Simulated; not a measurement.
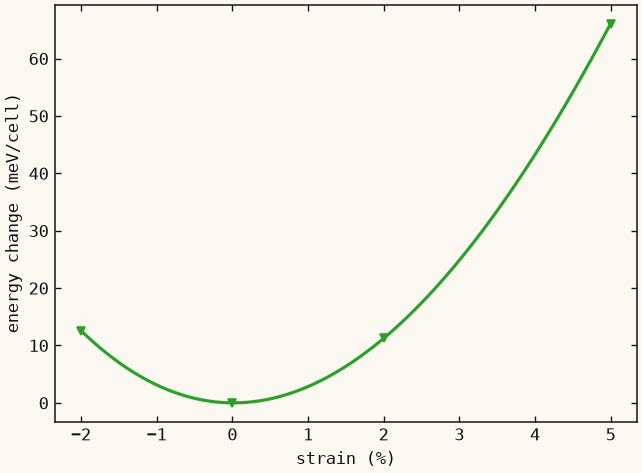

The figure shows the energy change against strain for Te₂Mo (a slab or sheet, periodic in two directions).

Structure:
```xyz
3
Lattice="3.5039 0.0000 0.0000 -1.7519 3.0345 0.0000 0.0000 0.0000 33.2702" Properties=species:S:1:pos:R:3 pbc="T T T"
Te    0.0000    2.0230   14.8182
Mo    1.7520    1.0115   16.6351
Te    0.0000    2.0230   18.4520
```

Computed with an electronic-structure code: a free-standing sheet under strain in its plane, atoms relaxed at each strain, energy counts from the given unstrained cell, the sheet is isolated along c, plane waves with PAW datasets, Γ-centred k mesh. Level: PBE with D3(BJ), no spin polarisation.

```csv
setting,value
wave cutoff,420 eV
k mesh,12×12×1
occupations,Gaussian
smearing width,0.02 eV
boundary,isolated
strain kind,along y
```

> Does the undistorted structure sit at the bottom of the curve?

Yes: the energy rises on both sides of the starting structure, which is therefore a minimum along this path.

Wall times with 3 atoms in the input: PBE+D3(BJ) cell relaxation, 55 s; PBE+D3(BJ) relaxation (3 runs), 68 s to 2 min each. They ran on 2 threads of Arm Neoverse V2. This isn't a like-for-like benchmark. The hosts were shared, so the times are rough. The program was a development build.
